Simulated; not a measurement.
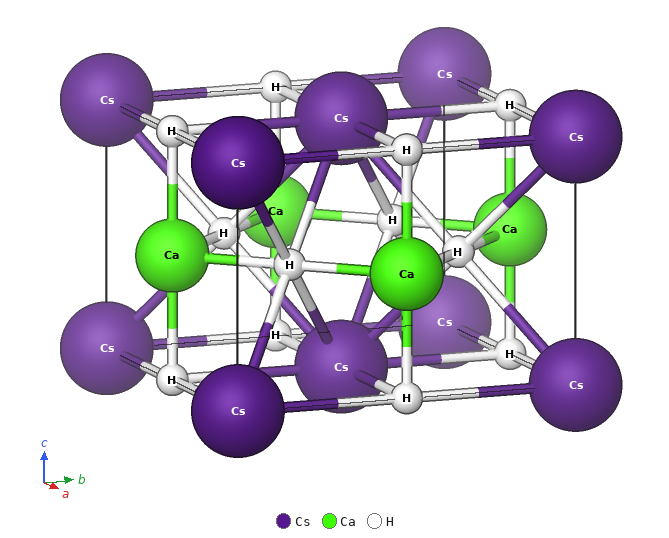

A ball-and-stick picture of a crystal structure, seen slightly off an axis. One conventional unit cell is outlined, and atoms on its boundary appear in each equivalent place.

CsCaH₃, space group Cmmm (No. 65), a = 6.401 Å, b = 6.622 Å, c = 4.604 Å, α = 90.00°, β = 90.00°, γ = 90.00°. The structure comes from a structure listed in the Materials Project. The cell was then strained or its atoms displaced on purpose. A calculation with the program used it as input.

This one geometry was computed with an electronic-structure code (DFT, plane waves, PAW) at three levels of theory: PBE, r2SCAN and HSE06. It was relaxed with r2SCAN and then strained.

### How does the band gap change with the level of theory?

PBE: a gap of 3.07 eV, direct; r2SCAN: a gap of 3.57 eV, direct; HSE06: a gap of 4.22 eV, direct.

### Collect the results in a table.

| level | cutoff (eV) | k-mesh of the run's cell | gap (eV) | pressure (GPa) |
| --- | --- | --- | --- | --- |
| PBE | 420 | 6×6×6 | 3.07 | 0.3 |
| r2SCAN | 500 | 6×6×6 | 3.57 | 0.0 |
| HSE06 | 420 | 4×4×4 | 4.22 | 0.1 |

Gaps are taken on the k-mesh or band path of each run.

Wall time of the runs with 5 atoms in the input: PBE single point, 2 s; r2SCAN single point, 4.8 s; HSE06 single point, 31 s. They ran on 4 threads of Arm Neoverse V1. The times give a sense of scale, and aren't a controlled comparison. The hosts were shared, so the times are rough. The program was a development build.
